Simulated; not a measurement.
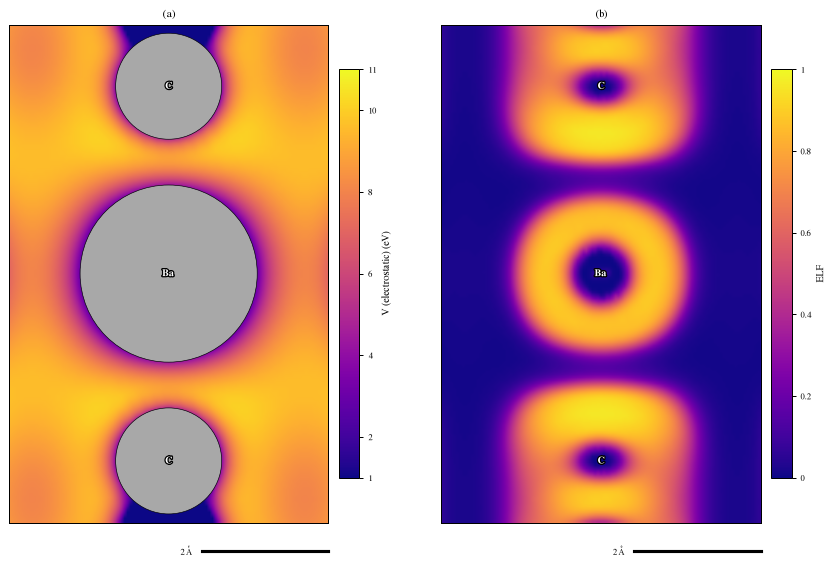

*BaC$_{2}$. (a) electrostatic potential (local pseudopotential plus Hartree) felt by an electron; (b) ELF on the (100) plane of the conventional cell. Grey discs cover the atomic cores in the potential map.*

Space group I4/mmm; a cell that goes back to a database of computed crystals (as listed there, or changed since), not necessarily the ambient phase; not relaxed (largest force 1.1 eV/Å).

The calculation used Kohn-Sham DFT of a periodic cell, PBEsol, built-in PAW.

Core electrons are frozen (PAW), and the valence fields are smoothed inside the atomic spheres.

Question: Interpret the plot.

Answer: The section cuts through Ba and C sites.
Ba–C (2.96 Å): the ELF is about 0.15 at the midpoint: no shared electron pair shows on this line.
The features right at Ba lie inside the PAW spheres, where the map follows smoothed inner orbitals and isn't to be read closely.
Outside the cores the potential energy rises away from the atoms and is highest about 1.4 Å from the nearest atoms; its zero is arbitrary.

A run of the PBEsol single point behind this (3 atoms in its input) took 5.4 s on one thread of Intel Xeon at 2.3 GHz, with a peak memory of 0.42 GiB. The command was `dft run input.yaml --threads 1 --pin off --max-ram 3584MiB --backend cpu --events-out ev --progress --plain --runs-dir out`. The host was shared, and the program was a development build.
